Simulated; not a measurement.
Single-point calculation, with input and output: LiW₁₆Se₃₂ (charge +1) (part 2 of 2)

Continued. System: LiW₁₆Se₃₂ (defect cell, 49 atoms in the cell, total charge +1). Method: DFT PBE, scalar-relativistic, plane waves, PAW, spin-polarised; cutoff 420 eV, 1×1×1 k-mesh, Gaussian smearing of 0.05 eV, collinear spins. The structure derives from a Materials Project entry.

**Output, continued**
```
--- Per-component energies (eV) ---
  E_band       = -21779.911745
  E_kinetic    = 11015.810380
  E_local      = -510693.196137  (includes V_loc(G=0)·N_el)
  E_nonlocal   = -19070.317296
  E_hartree    = 249482.581150
  E_xc         = -7613.862785
  E_vxc        = -6973.674181  (∫ρ·V_xc dr)
  E_paw        = -198191.237959  (= ΣΔE_a)
  E_vpaw       = 4976.376525  (= ΣTr[D̂ρ^β])
  E_aug_tail   = -0.019926  (compensation charges beyond the density's cutoff)
  E_ewald      = 133667.718232
  E_smearing   = -0.000000  (= −TS)
  E_closure    = -0.000000  (closes the sum)
  E_deformation_potential = 7.307064  (in the stress; not in F)
  Σ components = -341402.524340   (vs F -341402.524340, Δ=0.00e0)
--- Forces (eV/Å), atoms counted from 1 ---
  atom   1  W      0.01288124    -0.00856579    -0.00145711
  atom   2  W      0.02303525    -0.01107284     0.00153016
  atom   3  W      0.01392282     0.00002561     0.00363063
  atom   4  W     -0.42380054    -0.05795733     0.02966327
  atom   5  W      0.00511519    -0.00316727    -0.00090045
  atom   6  W     -0.17204879     0.41272963     0.03002285
  atom   7  W     -0.08155640     0.04629344    -0.01004621
  atom   8  W     -0.23808994    -0.28181078     0.00128612
  atom   9  W      0.12691601     0.35447645     0.00173180
  atom  10  W     -0.02608429    -1.17104496     0.04371059
  atom  11  W     -0.72815135     0.42328389     0.00814013
  atom  12  W      0.02160484    -0.01239121     0.00157943
  atom  13  W      0.29994143    -0.02570983     0.00702771
  atom  14  W      0.17451056    -0.25881560     0.00709750
  atom  15  W      0.00863465    -0.01001614     0.00279315
  atom  16  W      0.98080624     0.59520073     0.04436537
  atom  17  Se     0.01796800     0.01555353    -0.07921519
  atom  18  Se    -0.00113069    -0.00185586    -0.02869795
  atom  19  Se    -0.05576780     0.02361965    -0.02383391
  atom  20  Se    -0.05593335     0.03317591    -0.52286583
  atom  21  Se     0.00060280    -0.00861111     0.02145885
  atom  22  Se    -0.00338443    -0.04435609    -0.04883395
  atom  23  Se    -0.02475047     0.01702662     0.03552630
  atom  24  Se    -0.00450977    -0.02842249    -0.08435737
  atom  25  Se     0.02030040    -0.00756227    -0.00829940
  atom  26  Se     0.02449236     0.01180281     0.04537010
  atom  27  Se     0.00465741    -0.02872865     0.04577450
  atom  28  Se     0.02199918     0.00943686    -0.15269751
  atom  29  Se     0.00342177    -0.02134345    -0.15185293
  atom  30  Se    -0.04676201     0.03821840    -0.02148683
  atom  31  Se     0.03709445     0.02723463    -0.04710662
  atom  32  Se     0.00846032     0.00116819     0.02194090
  atom  33  Se     0.00509021     0.01739195     0.05648076
  atom  34  Se     0.00323700    -0.00285523     0.02860240
  atom  35  Se    -0.05125809     0.03807460     0.02993497
  atom  36  Se    -0.00803995     0.00636142     0.48208329
  atom  37  Se    -0.00232325    -0.00640881    -0.03250755
  atom  38  Se    -0.00308745    -0.04781649     0.04015441
  atom  39  Se    -0.02246479     0.01463976    -0.03700269
  atom  40  Se    -0.01127457    -0.01466196     0.06138177
  atom  41  Se     0.00902940    -0.00516302    -0.03159142
  atom  42  Se     0.02866137     0.01163557    -0.04697983
  atom  43  Se     0.00606966    -0.03243350    -0.04686367
  atom  44  Se     0.07297620     0.03313792     0.06685662
  atom  45  Se     0.00721987    -0.07535980     0.06360191
  atom  46  Se    -0.05697060     0.02393396     0.02668956
  atom  47  Se     0.04103408     0.02797297     0.03872610
  atom  48  Se     0.00334628     0.00375997    -0.03382681
  atom  49  Li     0.03435652    -0.02002327     0.16330235
  max |Σ_I F_I| component: 4.03e-5 eV/Å
--- Band table (eV) ---
  k-point 0 ↑: bands = ["-72.6366", "-72.5625", "-72.5623", "-72.5550", "-72.5530", "-72.5521", "-72.5465", "-72.4984", "-72.4969", "-72.4954", ... 234 levels left out ..., "-11.3223", "-11.3008", "-11.2951", "-11.2860", "-11.1668", "-11.1382", "-11.1068", "-11.0856", "-11.0684", "-11.0515", "-11.0384", "-11.0156", "-10.9779", "-4.8653", "-4.8148", "-4.8120", "-4.6869", "-4.0539", "-4.0267", "-3.9959", "-3.9911", "-3.9634", "-3.9446", "-3.8162", "-3.8116", "-3.7571", "-3.7214", "-3.6660", "-3.6594",
      "-3.6056", "-3.6045", "-3.5894", "-3.4601", "-3.4235", "-3.4050", "-3.4045", "-3.3725", "-3.3617", "-2.8890", "-2.8407", "-2.8403", "-2.7974", "-2.7766", "-2.7566", "-2.7051", "-2.7038", "-2.6496", "-2.6074", "-2.5954", "-2.5465", "-2.5366", "-2.5158", "-2.4850", "-2.3505", "-2.1811", "-2.1496", "-2.1192", "-2.0936", "-2.0664", "-2.0064", "-1.9756", "-1.9381", "-1.9201", "-1.8795", "-1.8759", "-1.7483", "-1.7379", "-1.7041", "-1.6732",
      "-1.6689", "-1.6638", "-1.5016", "-1.5014", "-1.4775", "-0.9468", "-0.8802", "-0.8767", "-0.8744", "-0.8140", "-0.8032", "-0.7793", "-0.7736", "-0.7326", "-0.7257", "-0.6830", "-0.6644", "-0.5768", "-0.4852", "-0.4803", "-0.4393", "-0.4344", "-0.3864", "-0.2696", "-0.2219", "-0.2080", "-0.2035", "-0.1803", "-0.1759", "-0.1433", "-0.1306", "-0.1229", "-0.1165", "-0.0868", "-0.0336", "0.2518", "0.2552", "0.4170", "0.4283", "0.4421",
      "0.4452", "0.4659", "0.5032", "0.5061", "0.5246", "0.5519", "0.5598", "0.5990", "0.6081", "0.8100", "0.8230", "0.9483", "0.9556", "1.1297", "1.1325", "1.1529", "2.9055", "3.2420", "3.2710", "3.3849", "3.4194", "3.4363", "3.4734", "3.4751", "3.5083", "3.5809", "3.5851", "3.5915", "3.6658", "3.7109", "3.7735", "3.7940", "3.8089", "3.8465", "3.8643", "3.9098", "3.9806", "4.0486", "4.0844", "4.0858",
      "4.1480", "4.1690", "4.1771", "4.1922", "4.2008", "4.2021", "4.2188", "4.2249", "4.2308", "4.2332", "4.2358", "4.2458", "4.3051", "4.3399", "4.3516", "4.3757", "4.3846", "4.3984", "4.4278", "4.4488", "4.5340", "4.5405", "5.0025", "5.0042", "5.2733", "5.2820", "5.2985", "5.3148", "5.3160", "5.3358", "5.3445", "5.3553", "5.7455", "5.7473", "5.8102", "5.8109", "5.8135", "5.8430", "5.8835", "5.9224",
      "5.9376", "5.9761", "5.9967", "6.0302", "6.0643", "6.8738", "6.8808", "6.8923", "6.9855", "7.2595", "7.3140"]
  k-point 0 ↓: bands = ["-72.6366", "-72.5625", "-72.5623", "-72.5550", "-72.5530", "-72.5521", "-72.5465", "-72.4984", "-72.4969", "-72.4954", ... 234 levels left out ..., "-11.3223", "-11.3008", "-11.2951", "-11.2860", "-11.1668", "-11.1382", "-11.1068", "-11.0856", "-11.0684", "-11.0515", "-11.0384", "-11.0156", "-10.9779", "-4.8653", "-4.8148", "-4.8120", "-4.6869", "-4.0539", "-4.0267", "-3.9959", "-3.9911", "-3.9634", "-3.9446", "-3.8162", "-3.8116", "-3.7571", "-3.7214", "-3.6660", "-3.6594",
      "-3.6056", "-3.6045", "-3.5894", "-3.4601", "-3.4235", "-3.4050", "-3.4045", "-3.3725", "-3.3617", "-2.8890", "-2.8407", "-2.8403", "-2.7974", "-2.7766", "-2.7566", "-2.7051", "-2.7038", "-2.6496", "-2.6074", "-2.5954", "-2.5465", "-2.5366", "-2.5158", "-2.4850", "-2.3505", "-2.1811", "-2.1496", "-2.1192", "-2.0936", "-2.0664", "-2.0064", "-1.9756", "-1.9381", "-1.9201", "-1.8795", "-1.8759", "-1.7483", "-1.7379", "-1.7041", "-1.6732",
      "-1.6689", "-1.6638", "-1.5016", "-1.5014", "-1.4775", "-0.9468", "-0.8802", "-0.8767", "-0.8744", "-0.8140", "-0.8032", "-0.7793", "-0.7736", "-0.7326", "-0.7257", "-0.6830", "-0.6644", "-0.5768", "-0.4852", "-0.4803", "-0.4393", "-0.4344", "-0.3864", "-0.2696", "-0.2219", "-0.2080", "-0.2035", "-0.1803", "-0.1759", "-0.1433", "-0.1306", "-0.1229", "-0.1165", "-0.0868", "-0.0336", "0.2518", "0.2552", "0.4170", "0.4283", "0.4421",
      "0.4452", "0.4659", "0.5032", "0.5061", "0.5246", "0.5519", "0.5598", "0.5990", "0.6081", "0.8100", "0.8230", "0.9483", "0.9556", "1.1297", "1.1325", "1.1529", "2.9055", "3.2420", "3.2710", "3.3849", "3.4194", "3.4363", "3.4734", "3.4751", "3.5083", "3.5809", "3.5851", "3.5915", "3.6658", "3.7109", "3.7735", "3.7940", "3.8089", "3.8465", "3.8643", "3.9098", "3.9806", "4.0486", "4.0844", "4.0858",
      "4.1480", "4.1690", "4.1771", "4.1922", "4.2008", "4.2021", "4.2188", "4.2249", "4.2308", "4.2332", "4.2358", "4.2458", "4.3051", "4.3399", "4.3516", "4.3757", "4.3846", "4.3984", "4.4278", "4.4488", "4.5340", "4.5405", "5.0025", "5.0042", "5.2733", "5.2820", "5.2985", "5.3148", "5.3160", "5.3358", "5.3445", "5.3553", "5.7455", "5.7473", "5.8102", "5.8109", "5.8135", "5.8430", "5.8835", "5.9224",
      "5.9376", "5.9761", "5.9967", "6.0302", "6.0643", "6.8738", "6.8808", "6.8923", "6.9855", "7.2595", "7.3140"]
--- Löwdin populations: 49 sites ---
  site symbol       q [e]    m [muB]
     0      W     13.5982     0.0000
     1      W     13.5895     0.0000
     2      W     13.6020    -0.0000
     3      W     13.5973    -0.0000
     4      W     13.5984     0.0000
     5      W     13.5973    -0.0000
     6      W     13.6067     0.0000
     7      W     13.5944    -0.0000
     8      W     13.5943    -0.0000
     9      W     13.5991     0.0000
    10      W     13.5958    -0.0000
    11      W     13.5895     0.0000
    12      W     13.5934     0.0000
    13      W     13.5934     0.0000
    14      W     13.6021    -0.0000
    15      W     13.5994     0.0000
    16     Se     16.0895     0.0000
    17     Se     16.0760     0.0000
    18     Se     16.0896    -0.0000
    19     Se     16.0804     0.0000
    20     Se     16.0810     0.0000
    21     Se     16.0821     0.0000
    22     Se     16.0744    -0.0000
    23     Se     16.0894     0.0000
    24     Se     16.2043     0.0000
    25     Se     16.0779     0.0000
    26     Se     16.0779     0.0000
    27     Se     16.2168    -0.0000
    28     Se     16.2166    -0.0000
    29     Se     16.0894    -0.0000
    30     Se     16.0822     0.0000
    31     Se     16.0810     0.0000
    32     Se     16.0599     0.0000
    33     Se     16.0728     0.0000
    34     Se     16.0807    -0.0000
    35     Se     16.0451     0.0000
    36     Se     16.0712     0.0000
    37     Se     16.0796     0.0000
    38     Se     16.0725    -0.0000
    39     Se     16.0592     0.0000
    40     Se     16.0672     0.0000
    41     Se     16.0691     0.0000
    42     Se     16.0687     0.0000
    43     Se     16.0783     0.0000
    44     Se     16.0783     0.0000
    45     Se     16.0807    -0.0000
    46     Se     16.0796     0.0000
    47     Se     16.0711     0.0000
    48     Li      2.2452    -0.0000
  spilling = 0.004555 (of n_electrons = 738.000000)
--- Bader charges: 49 sites ---
  site symbol  charge [e]  shift [e]    m [muB]
     0      W      1.0926     0.0021     0.0000
     1      W      1.1094     0.0022     0.0000
     2      W      1.0862     0.0023     0.0000
     3      W      1.0913     0.0023     0.0000
     4      W      1.0935     0.0022     0.0000
     5      W      1.0911     0.0023     0.0000
     6      W      1.0808     0.0022     0.0000
     7      W      1.0980     0.0022     0.0000
     8      W      1.0981     0.0022     0.0000
     9      W      1.0671     0.0021     0.0000
    10      W      1.0712     0.0020     0.0000
    11      W      1.1095     0.0022     0.0000
    12      W      1.0967     0.0022     0.0000
    13      W      1.0965     0.0022     0.0000
    14      W      1.0860     0.0023     0.0000
    15      W      1.0670     0.0021     0.0000
    16     Se     -0.5409     0.0011     0.0000
    17     Se     -0.5253     0.0011     0.0000
    18     Se     -0.5317     0.0010     0.0000
    19     Se     -0.5224     0.0011     0.0000
    20     Se     -0.5301     0.0011     0.0000
    21     Se     -0.5253     0.0010     0.0000
    22     Se     -0.5241     0.0012     0.0000
    23     Se     -0.5408     0.0011     0.0000
    24     Se     -0.7131     0.0011     0.0000
    25     Se     -0.5284     0.0011     0.0000
    26     Se     -0.5284     0.0011     0.0000
    27     Se     -0.7183     0.0010     0.0000
    28     Se     -0.7182     0.0010     0.0000
    29     Se     -0.5317     0.0010     0.0000
    30     Se     -0.5254     0.0010     0.0000
    31     Se     -0.5301     0.0011     0.0000
    32     Se     -0.5141     0.0011     0.0000
    33     Se     -0.5224     0.0011     0.0000
    34     Se     -0.5228     0.0010     0.0000
    35     Se     -0.4916     0.0011     0.0000
    36     Se     -0.5216     0.0011     0.0000
    37     Se     -0.5226     0.0010     0.0000
    38     Se     -0.5217     0.0011     0.0000
    39     Se     -0.5134     0.0011     0.0000
    40     Se     -0.5161     0.0011     0.0000
    41     Se     -0.5202     0.0011     0.0000
    42     Se     -0.5198     0.0011     0.0000
    43     Se     -0.5173     0.0010     0.0000
    44     Se     -0.5177     0.0010     0.0000
    45     Se     -0.5230     0.0010     0.0000
    46     Se     -0.5226     0.0010     0.0000
    47     Se     -0.5216     0.0011     0.0000
    48     Li      0.8876     0.0005     0.0000
  estimated error of the sums over rays = 8.4e-4 e
```

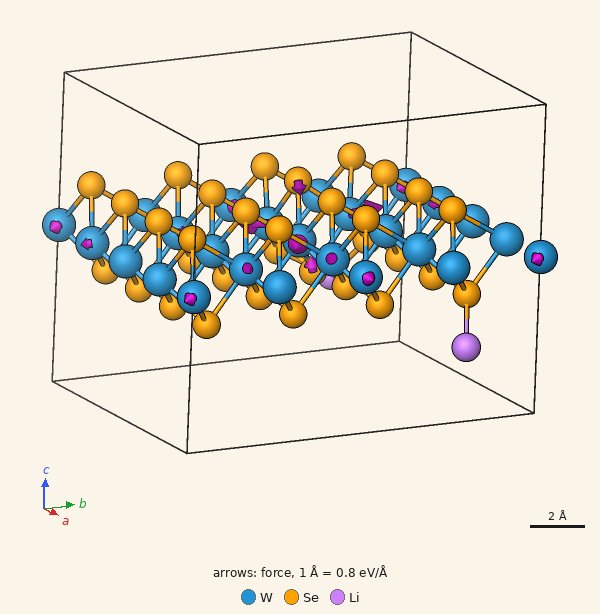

**Figure 1.** Forces on the atoms as pink arrows (ball-and-stick view of the cell of the calculation, with the vacuum cut short, seen slightly off an axis); the smallest are left out. The largest act on W10 (1.17 eV/Å); W16 (1.15 eV/Å); W11 (0.84 eV/Å); Se20 (0.53 eV/Å), among others. Atoms are counted from 1 in the order of the input and aren't labelled in the picture. The geometry is not a stationary point of this energy.

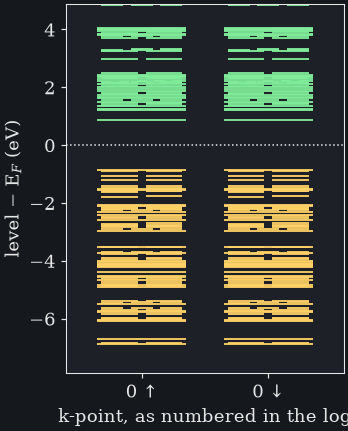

**Figure 2.** Kohn–Sham levels near the Fermi level (dotted) at the few k-points that the log prints; levels within 0.02 eV of each other stand side by side. Among these points the highest filled and lowest empty levels are 1.75 eV apart, which is the gap on the mesh.

**Summary**

```csv
quantity,value
outcome,converged
electrons treated,738
free energy,−341402.5243 eV
Fermi energy,2.029 eV
gap on the k-point mesh,1.75 eV
net moment of the cell,0.00 μB
integrated absolute moment,0.00 μB
largest force (length of the vector),1.172 eV/Å
wall time,4.1 min (CPU time 32 min)
peak memory,5.8 GiB
```

Warnings of the run: starting moments were lost or changed. The cell is charged and computed with a neutralising background, so its energy and pressure depend on the cell and aren't those of a real crystal. Spin–orbit coupling is left out, which matters for W.

Hardware: 8 threads of Arm Neoverse V1. The host was shared with other jobs. The program was a development build.
